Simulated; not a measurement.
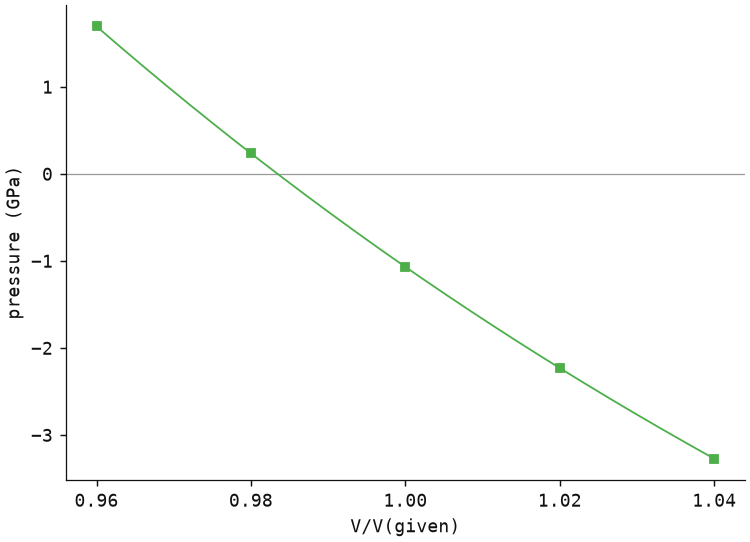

Plotted: pressure against V/V(given).

Method: periodic Kohn-Sham DFT of a crystal at fixed atoms, scaled to the stated factor times the given cell; pressure positive in compression. Level: PBE.

> For which of these solids was it computed?
A. SbAs, R-3m (No. 166), 25.3 Å³/atom
B. Be, P6_3/mmc (No. 194), 8.2 Å³/atom
C. KI, F-43m (No. 216), 63.7 Å³/atom

A, SbAs: pressure from −3.273 GPa to 1.694 GPa. The others give: Be, pressure from −8.644 GPa to −0.014 GPa; KI, pressure from −0.308 GPa to 0.420 GPa.

For Be, limits of the calculation: no gap: field gradients move with the k mesh; the volumes run don't bracket the minimum of the energy, so any equilibrium value is extrapolated; the atomic fractions, and in a volume scan the shape, are frozen while scaling, which makes layered, chain and framework solids too stiff.

For KI, limits of the calculation: no spin-orbit coupling on heavy atoms.

For SbAs, limits of the calculation: field gradient without spin-orbit coupling on heavy atoms; no gap: field gradients move with the k mesh; no spin-orbit coupling on heavy atoms; the atomic fractions, and in a volume scan the shape, are frozen while scaling, which makes layered, chain and framework solids too stiff.

Timing: 15 timed runs behind this (inputs of 2 atoms) took 2.2 to 54 s of wall time each (median 5.8 s), on one thread of Arm Neoverse V1 or Intel Xeon Platinum 8488C (Sapphire Rapids). Launch command: `dft run input.yaml --threads 1 --pin off --max-ram 2048MiB --backend cpu --events-out ev --progress --plain --runs-dir out`. The hosts were shared, so the times are rough. The program was a development build.
